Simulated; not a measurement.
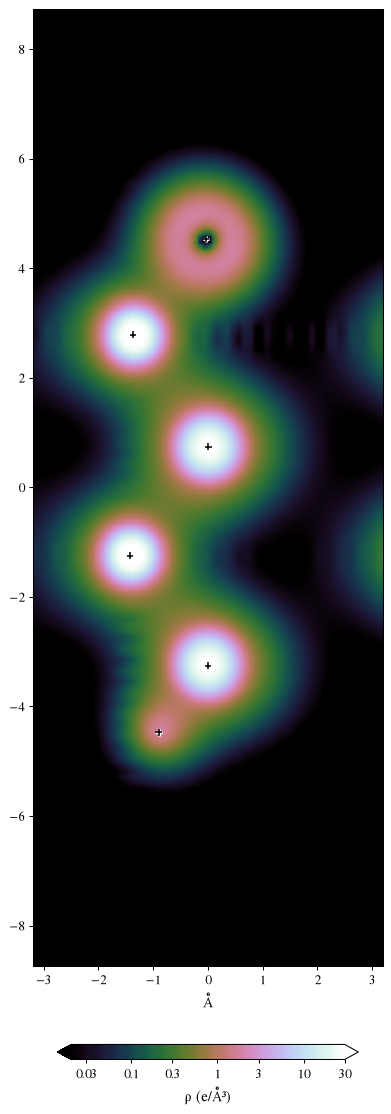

The valence electron density on a plane through atoms (crosses mark nuclei in the plane).

The calculation used an electronic-structure code, DFT PBE+D3(BJ), scalar-relativistic, plane waves, PAW.

Candidates:
A. P (slab), a = 9.97 Å, b = 8.33 Å, c = 18.17 Å, α = 90.00°, β = 90.00°, γ = 90.00°. 
B. SnS$_{2}$, a = 3.67 Å, b = 3.67 Å, c = 5.80 Å, α = 90.00°, β = 90.00°, γ = 120.00°. Space group P-3m1.
C. Ga$_{4}$As$_{4}$H$_{3}$Cl (slab), a = 8.03 Å, b = 5.68 Å, c = 25.06 Å, α = 90.00°, β = 90.00°, γ = 90.00°. Relaxed with some atoms held in place (force components of up to 0.5 eV/Å remain on those).

### Which system is this?

Candidate C: Ga$_{4}$As$_{4}$H$_{3}$Cl on the (100) plane of the calculation cell, a cut from vacuum to vacuum, which holds As, Ga, H and Cl. As–H (1.52 Å): the density is about 1.4 e/Å³ at the midpoint. Ga–Cl (2.19 Å): ρ is about 0.68 e/Å³ halfway.

Wall-clock times: PBE+D3(BJ) cell relaxation (3 atoms), 21 s on 2 threads; PBE+D3(BJ) relaxation (2 runs, 24 atoms), 27 to 48 s each on 4 threads. They ran on various Arm Neoverse and Intel Xeon processors. This isn't a like-for-like benchmark. The hosts were shared, and the program was a development build.
